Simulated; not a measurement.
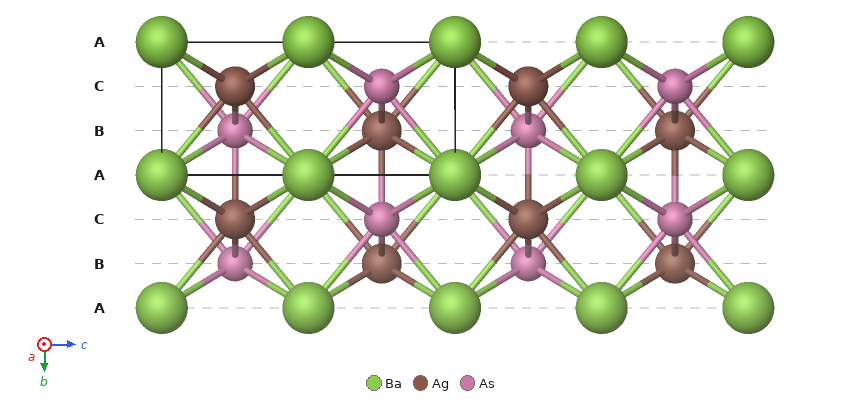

The picture looks along a close-packed row of the hexagonal mesh; c points to the right. The dashed lines mark the three columns A (0, 0), B (1/3, 2/3) and C (2/3, 1/3). The sequence starts with the first layer at or above the cell's origin.

BaAgAs: the geometry relaxed at fixed volume with DFT PBE, scalar-relativistic, plane waves, PAW.

### Read off the stacking sequence over one period.

Ba(A) – As(B)+Ag(C) – Ba(A) – Ag(B)+As(C) (four layers in 8.77 Å).

### How are the As layers alone stacked?

As layers alone: BC, the hexagonal close-packed type.

### Which positions between or in the As layers do the other atoms fill?

Ba: two octahedral sites; Ag: two in-plane triangular sites in each hexagonal cell.

Timing: the PBE fixed-volume relaxation behind this (6 atoms in its input) needed 68 s of wall time on one thread of Arm Neoverse V1. The host was shared, and the program was a development build.
